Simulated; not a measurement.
Structure data:

```yaml
crystal:
  lattice:
    - [2.44448, 0.00000, 0.00000]
    - [-1.22224, 2.11698, 0.00000]
    - [0.00000, 0.00000, 12.04947]
  atoms:
    - { symbol: Cu, position: [0.00000, 0.00000, 0.00000] }
    - { symbol: Ni, position: [0.66667, 0.33333, 0.83333] }
    - { symbol: Cu, position: [0.66667, 0.33333, 0.33333] }
    - { symbol: Ni, position: [0.33333, 0.66667, 0.16667] }
    - { symbol: Cu, position: [0.33333, 0.66667, 0.66667] }
    - { symbol: Ni, position: [0.00000, 0.00000, 0.50000] }
```

Summarise the structure in words.

The stoichiometry is CuNi. Space group R-3m (No. 166), lattice rhombohedral (trigonal R). In the cell are 3 Cu, 3 Ni, which makes 3 formula units. The coordination shell of Cu holds six Cu and six Ni in a cuboctahedral arrangement (2.44 Å to Cu, 2.45 Å to Ni). Ni is coordinated by six Cu and six Ni in a cuboctahedral arrangement (2.45 Å to Cu, 2.44 Å to Ni). The bonds build a three-dimensional framework.

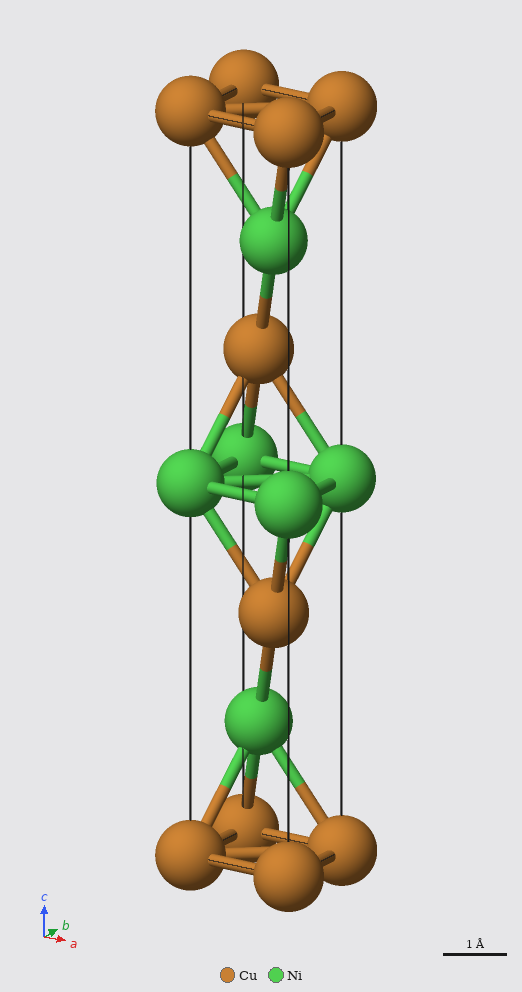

We look at a ball-and-stick model of the crystal slightly off an axis. Thin lines show the conventional unit cell, with boundary atoms drawn in all their periodic places.

The structure was taken from a structure listed in the Materials Project. The cell was then strained or its atoms displaced on purpose. It was run through an electronic-structure code as a DFT input.

At this level of theory the cell isn't at rest (compressed, at 18 GPa), so its distances can differ from those at equilibrium, the more so the softer the solid.

Time and hardware: the run behind this (2 atoms in its input) took 85 s of wall time on one thread of Arm Neoverse V1, with a peak memory of 1 GiB. The command was `dft run input.yaml --threads 1 --pin off --max-ram 3072MiB --backend cpu --events-out ev --progress --plain --runs-dir out`. The host was shared, so the time is rough. The program was a development build.
